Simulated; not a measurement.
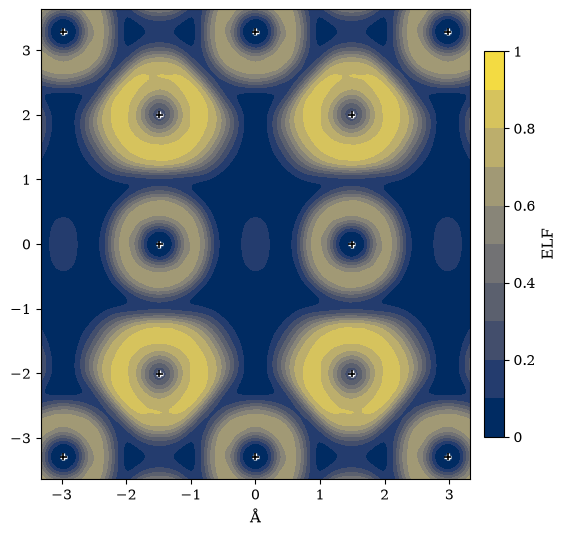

The ELF on a plane through atoms (crosses mark nuclei in the plane).

Level of theory: Kohn-Sham DFT of a periodic cell, PBE, built-in PAW.

Candidates:
A. TiO2, a = 5.95 Å, b = 6.57 Å, c = 6.57 Å, α = 90.00°, β = 90.00°, γ = 90.00°. Space group Imma; a cell that goes back to a database of computed crystals (as listed there, or changed since), not necessarily the ambient phase; computed pressure about −3 GPa in this cell; the program warned that the cutoff is below the recommended one.
B. Al2O3, a = 4.61 Å, b = 9.56 Å, c = 3.12 Å, α = 90.00°, β = 90.00°, γ = 90.00°. Space group Pnnm; a cell that goes back to a database of computed crystals (as listed there, or changed since), not necessarily the ambient phase; computed pressure about 2 GPa in this cell; the program warned that the cutoff is below the recommended one.

Which system is this?

Candidate A: TiO2 on the (001) plane of the conventional cell, which holds Ti and O. Ti–O (1.96 Å): the ELF peaks at about 0.85 in the valence shell of O, 0.6 Å from its nucleus, and is about 0.20 at the midpoint; no shared electron pair shows on this line. Ti–O (1.96 Å): the ELF peaks at about 0.85 in the valence shell of O, 0.6 Å from its nucleus, and is about 0.20 at the midpoint; no localised pair shows between them.

Of two timed runs behind this (PBE single point; inputs of 10 to 12 atoms), the shorter took 1.7 s of wall time and the longer 4.5 s, on 4 threads of Arm Neoverse V2. Launch command: `dft run input.yaml --threads 4 --pin off --max-ram 11264MiB --backend cpu --events-out ev --progress --plain --runs-dir out`. The hosts were shared, and the program was a development build.
